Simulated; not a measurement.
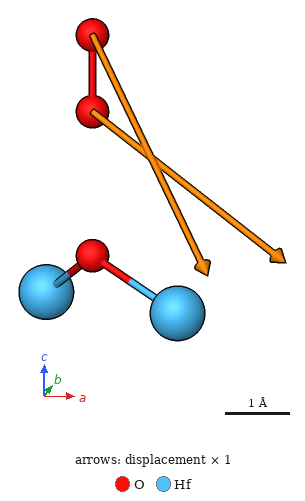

This is a constrained relaxation of a slab of composition Hf4O9 (cut from the P2_1/c phase). The starting structure is drawn; orange arrows show the displacements, at their true length.

The picture is a ball-and-stick view of the atoms within 5.0 Å of the atom that moves most (axes of the 2 × 2 repeat of the cell, outlined in the plane, without the vacuum (origin shifted)), seen slightly off an axis.

Case: 1 O2 a cell, upright, over a top O site. The slab is the (0 0 1) face of HfO2 with O2 on it. 12 atoms are held fixed.

Level of theory: DFT PBE+D3(BJ), scalar-relativistic, plane waves, PAW.

Input
```yaml
crystal:
  lattice:
    - [5.1260959495, 0.0, 0.0]
    - [0.0, 5.2021810315, 0.0]
    - [0.0, 0.0, 28.9821087261]
  atoms:
    - { symbol: O, position: [0.6347922141, 0.2419181661, 0.2760323645] }
    - { symbol: O, position: [0.5361300051, 0.7580818339, 0.2835555465] }
    - { symbol: O, position: [0.1832406017, 0.3358219371, 0.3083451252] }
    - { symbol: Hf, position: [0.8445046143, 0.5424419733, 0.3173870306] }
    - { symbol: Hf, position: [0.4118787145, 0.0424419733, 0.3324778087] }
    - { symbol: O, position: [0.0731427271, 0.8358219371, 0.341519714] }
    - { symbol: O, position: [0.7202533237, 0.2580818339, 0.3663092926] }
    - { symbol: O, position: [0.6215911147, 0.7419181661, 0.3738324747] }
    - { symbol: O, position: [0.2687017113, 0.1641780629, 0.3986220534] }
    - { symbol: Hf, position: [0.9299657239, 0.9575580267, 0.4076639587] }
    - { symbol: Hf, position: [0.4973398241, 0.4575580267, 0.4227547369] }
    - { symbol: O, position: [0.1586038367, 0.6641780629, 0.4317966422] }
    - { symbol: O, position: [0.8059420773, 0.2460643752, 0.4592391963] }
    - { symbol: O, position: [0.7067389954, 0.7615639889, 0.4677095216] }
    - { symbol: O, position: [0.3491442604, 0.3320972748, 0.4906002937] }
    - { symbol: Hf, position: [0.0175367478, 0.5413108606, 0.4967818387] }
    - { symbol: Hf, position: [0.5904578162, 0.0520259301, 0.5130991765] }
    - { symbol: O, position: [0.2455561071, 0.8350207805, 0.5251222792] }
    - { symbol: O, position: [0.8783699554, 0.2748950108, 0.5496114496] }
    - { symbol: O, position: [0.7865197476, 0.7638674383, 0.5599760197] }
    - { symbol: O, position: [0.4223970712, 0.180770282, 0.5813531491] }
    - { symbol: Hf, position: [0.11465074, 0.9534604195, 0.5880562736] }
    - { symbol: Hf, position: [0.6193644276, 0.4853909494, 0.5990535974] }
    - { symbol: O, position: [0.3129573346, 0.6861992271, 0.6205619118] }
    - { symbol: O, position: [0.3129573346, 0.6861992271, 0.7006112975], spin: 2.0 }
    - { symbol: O, position: [0.3129573346, 0.6861992271, 0.7432203434] }
basis:
  ecutwfc: 420
kpoints:
  mp_grid: { grid: [3, 3, 1] }
hamiltonian:
  xc: pbe
  dispersion: d3bj
scf:
  occupations: { method: gaussian, width: 0.05 }
output:
  forces: true
  eigenvalues: true
  populations: true
  write_density: true
  write_potential: true
  elf: true
  volumetric_format: npy
magnetization:
  spin_polarized: true
relax:
  adjacent_minimum: "off"
  f_tol: 0.04
  max_steps: 100
  constraints: [{ sites: [0, 1, 2, 3, 4, 5, 6, 7, 8, 9, 10, 11] }]
efield:
  axis: 3
  dipole_correction: true
  ramp_width: 0.04
```

Run as
```bash
dft run input.yaml --threads 8 --pin off --max-ram 20480MiB --backend cpu --events-out ev --progress --plain --runs-dir out
```

**Which element moves most?**

Oxygen: up to 4.98 Å, against 0.22 Å for hafnium.

**What happened in the run?**

Over 53 accepted moves (54 points after the start) the energy falls by 5.725 eV per cell of the calculation. Largest force component left free by the constraints: 1.2 eV/Å at the start, 0.028 eV/Å at the end. The line search rejected the trial step at point 44 of the run, counted from 0. The atom that moves furthest is O26 (4.98 Å at 51° to the normal (−c side)). By element the largest moves are O 4.98 Å, Hf 0.22 Å. The lattice vectors keep their values. Some distances before and after: Hf23–O26 4.584 → 2.212 Å, Hf23–O25 3.496 → 2.182 Å, O25–O26 1.235 → 1.506 Å, Hf22–O24 1.963 → 2.019 Å. New near contacts form, among them: Hf23–O25 (3.50 → 2.18 Å), Hf23–O26 (4.58 → 2.21 Å). Bond angles that change, for instance: Hf22–O24–Hf23 129.1° → 141.3°. The program noted that the starting moments weren't kept. The run may lie on a higher electronic state than the lowest, so the end point isn't shown to be the ground-state structure. The run took 57 min on 8 threads of Arm Neoverse V1, on a shared host, peak memory 5.6 GiB.

Limits of the set-up: the periodic images lie only 5.1 Å apart, so the values are limited by the cell's size.
